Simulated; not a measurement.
```yaml
crystal:
  lattice:
    - [5.70000, 0.00000, 0.00000]
    - [0.00000, 5.70000, 0.00000]
    - [0.00000, 0.00000, 5.70000]
  atoms:
    - { symbol: K, position: [0.00000, 0.00000, 0.00000] }
    - { symbol: K, position: [0.50000, 0.50000, 0.00000] }
    - { symbol: K, position: [0.50000, 0.00000, 0.50000] }
    - { symbol: K, position: [0.00000, 0.50000, 0.50000] }
    - { symbol: H, position: [0.50000, 0.00000, 0.00000] }
    - { symbol: H, position: [0.00000, 0.50000, 0.00000] }
    - { symbol: H, position: [0.00000, 0.00000, 0.50000] }
    - { symbol: H, position: [0.50000, 0.50000, 0.50000] }
```

Space group Fm-3m.

Level of theory: DFT, PBE, PAW with the program's default frozen-core files, scalar-relativistic.

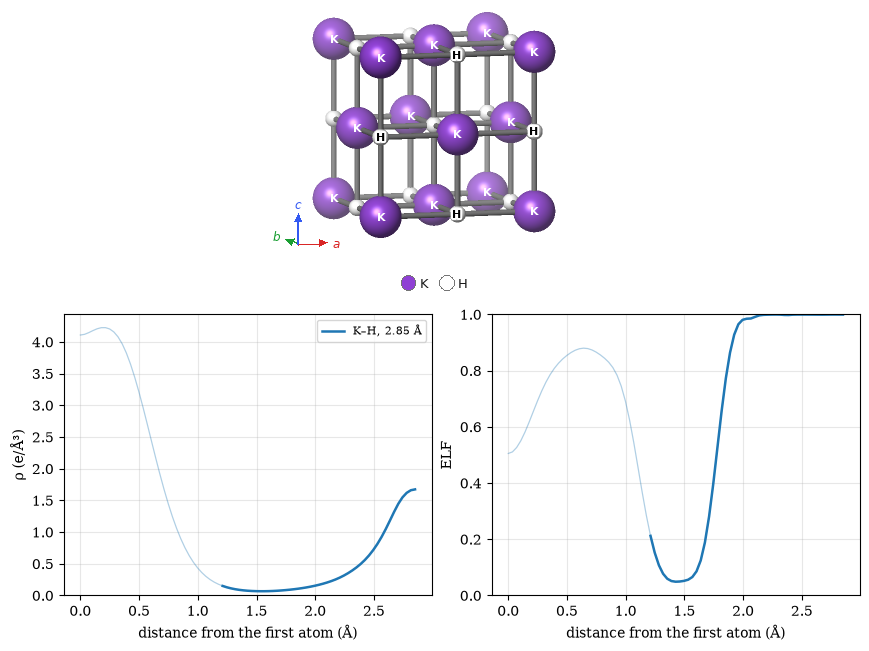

KH. Valence pseudo-density and ELF along straight lines between neighbouring atoms. Thin, pale parts lie inside the atomic spheres. The structure is drawn too.

In a PAW calculation such maps are meaningful between the atoms, not at the nuclei.

> What can be read from the curves?

K–H (2.85 Å): ρ is about 0.08 e/Å³ halfway; the ELF climbs to about 1 towards the hydrogen: a hydride-like H with a filled shell, bound largely ionically.

Timing: the run behind this (2 atoms in its input) took 4.5 s on one thread of Intel Xeon 6975P-C (Granite Rapids), with a peak memory of 0.36 GiB. Launch command: `dft run input.yaml --threads 1 --pin off --max-ram 2048MiB --backend cpu --events-out ev --progress --plain --runs-dir out`. The host was shared with other jobs. The program was a development build.
